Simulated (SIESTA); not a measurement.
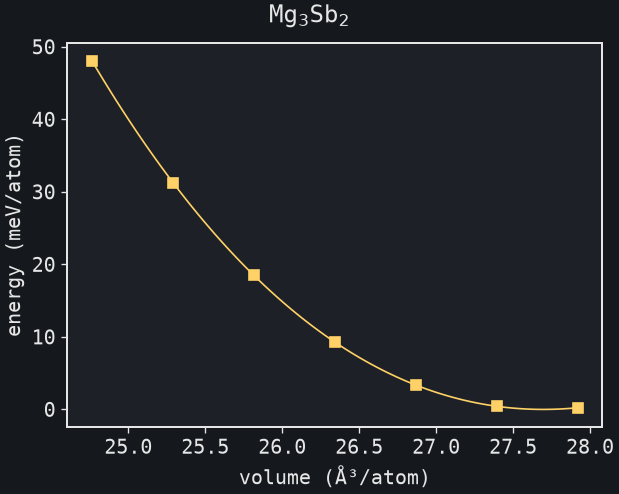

The plot gives the computed energy against volume for Mg₃Sb₂, space group P-3m1 (No. 164).

Starting cell:
```xyz
5
Lattice="4.5820 0.0000 0.0000 -2.2910 3.9681 0.0000 0.0000 0.0000 7.2440" Properties=species:S:1:pos:R:3 pbc="T T T"
Sb    2.2910    1.3227    5.5417
Sb    0.0000    2.6454    1.7023
Mg    0.0000    0.0000    0.0000
Mg    2.2910    1.3227    2.6803
Mg    0.0000    2.6454    4.5637
```

Method: DFT in numerical atomic orbitals with pseudopotentials, no spin polarisation; energies at scaled volumes of the given cell, shape and fractions fixed, counted from the fit's minimum, third-order Birch-Murnaghan fit (SIESTA 5.4.2). Level: PBE.

- k mesh: 7×7×4
- occupations: Fermi–Dirac
- smearing width: 0.05 eV
- potentials: PseudoDojo 0.4 standard, converted to PSML, two zetas on semicore shells
- program settings: basis DZP, mesh cutoff 800 Ry

This calculation gives: equilibrium volume 27.70 Å³/atom and bulk modulus 41.5 GPa.

Now the level changes from PBE to PBEsol. The second calculation uses k mesh 5×5×3. What happens?

The equilibrium volume falls from 27.70 to 26.89 Å³/atom (−2.9 %) and the bulk modulus rises from 41.5 to 43.8 GPa (+5.5 %).

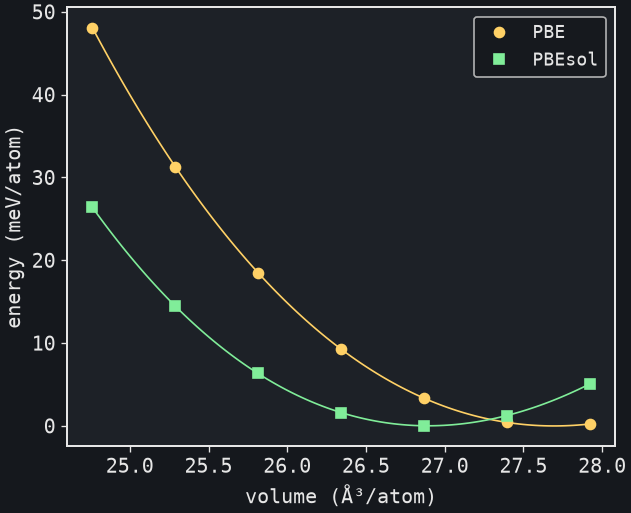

The two results together.

For both, limits of the calculation: mulliken charges of long orbitals; the atomic fractions, and in a volume scan the shape, are frozen while scaling, which makes layered, chain and framework solids too stiff.

V0 and the bulk modulus come from third-order Birch–Murnaghan fits.

Wall times with 5 atoms in the input: PBE single point (7 runs), 48 to 72 s each; PBEsol single point (7 runs), 60 to 71 s each; PBE equation of state, 6.7 min; PBEsol equation of state, 7.7 min. They ran on one thread of Arm Neoverse V1 or Intel Xeon 6975P-C (Granite Rapids). Each time covers all that its run computed. The hosts were shared, so the times are rough.
